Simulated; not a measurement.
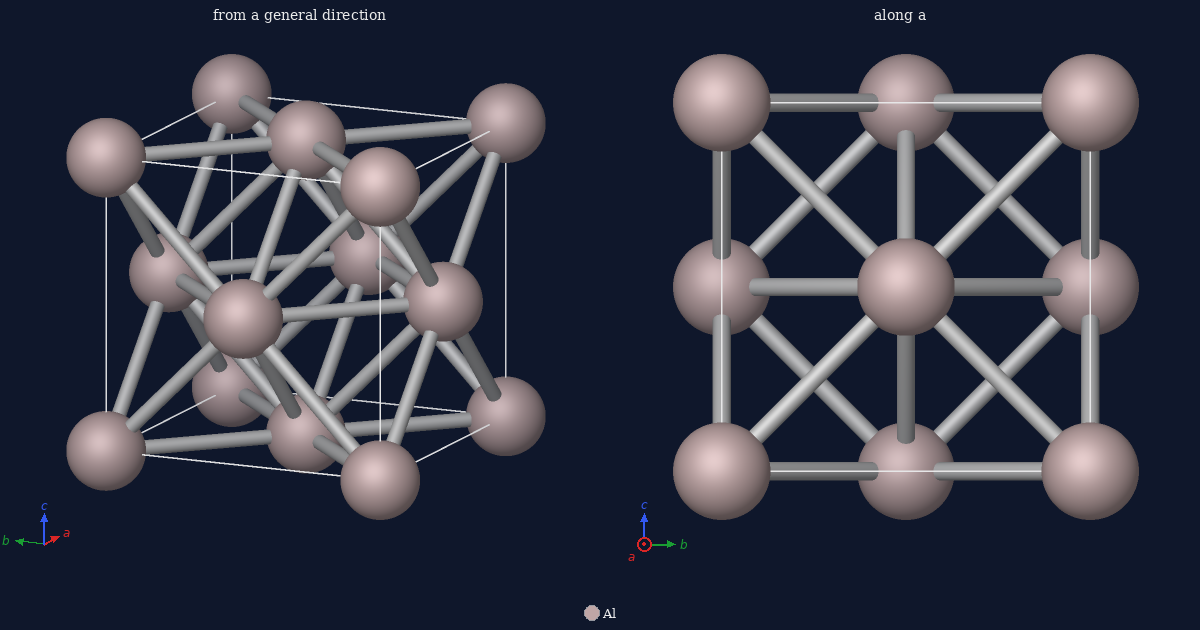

Drawn in the ball-and-stick manner and seen from a general direction and along the a axis. Thin lines show the conventional unit cell, with boundary atoms drawn in all their periodic places.

Treated as bonds: Al–Al up to 2.95 Å (cut-off distances).

### How many atoms does the box hold, once sharing is allowed for?

4 (aluminium), counting shared atoms by their share.

### What are the crystal system and the lattice centring?

Face-centred cubic.

### State the space group and its number.

Fm-3m (No. 225), with Al on 4a.

### Is the bonded network molecular, chain-like, layered or three-dimensional?

The bonds build a three-dimensional framework.

Starting structure: a structure listed in the Materials Project. Earlier steps of the study, as a rule a relaxation of our own, may have changed the cell and positions, so they can lie some per cent off the listed ones. It went into a calculation with the program.

Time and hardware: a run of the PBE single point behind this (27 atoms in its input) needed 4.4 s of wall time on 4 threads of Arm Neoverse V1, with a peak memory of 1.2 GiB. The host was shared, and the program was a development build.
